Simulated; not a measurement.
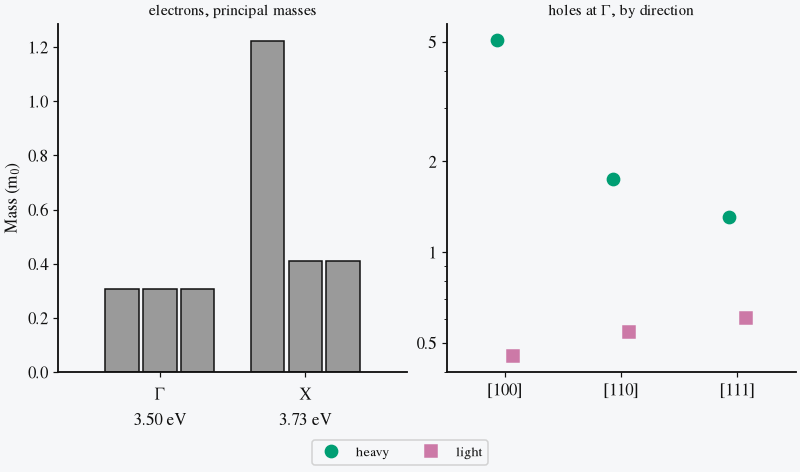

Effective masses at the band extrema of rocksalt CsI, space group Fm-3m (No. 225), 2 atoms in the primitive cell, in a cell relaxed beforehand (cubic a = 7.460 Å), in units of the free-electron mass, from finite differences of the levels. Left, the three principal masses of each conduction valley, with its energy above the valence top; right, the masses of the bands that meet at the valence top. Each mass comes from the mean inverse mass of a pair of spin states, which spin-orbit coupling splits away from the extremum where the crystal has no centre of inversion.

Method: LDA, built-in PAW set, spin-orbit coupling, no magnetisation, 6×6×6 k mesh, 420 eV cutoff.

What are the masses of the lowest valley?

It lies at Γ, 3.50 eV above the valence top, and is isotropic with m* = 0.306.

How do the hole masses depend on direction?

Along [100] 5.06 and 0.451; along [110] 1.75 and 0.542; along [111] 1.31 and 0.605. In the Luttinger form that is γ1 = 1.21, γ2 = 0.51 and γ3 = 0.22.

Not shown: a further valence band at Γ, 1.068 eV under the top and another valence maximum at X, 0.072 eV under the top.

```csv
valley,energy (eV),valleys,m1,m2,m3
Γ,3.50,1,0.306,0.306,0.306
X,3.73,3,1.22,0.412,0.412
```

The PAW data sets were made with another functional. LDA, GGA and most meta-GGA functionals understate gaps. The usual form of CsI is CsCl-type. An understated gap makes light masses too light.

The run behind this (2 atoms in its input) took 70 s of wall time on one thread of Arm Neoverse V2, with a peak memory of 0.55 GiB. The command was `dft run input.yaml --threads 1 --pin off --max-ram 3072MiB --backend cpu --events-out ev --progress --plain --runs-dir out`. The host was shared, so the time is rough. The program was a development build.
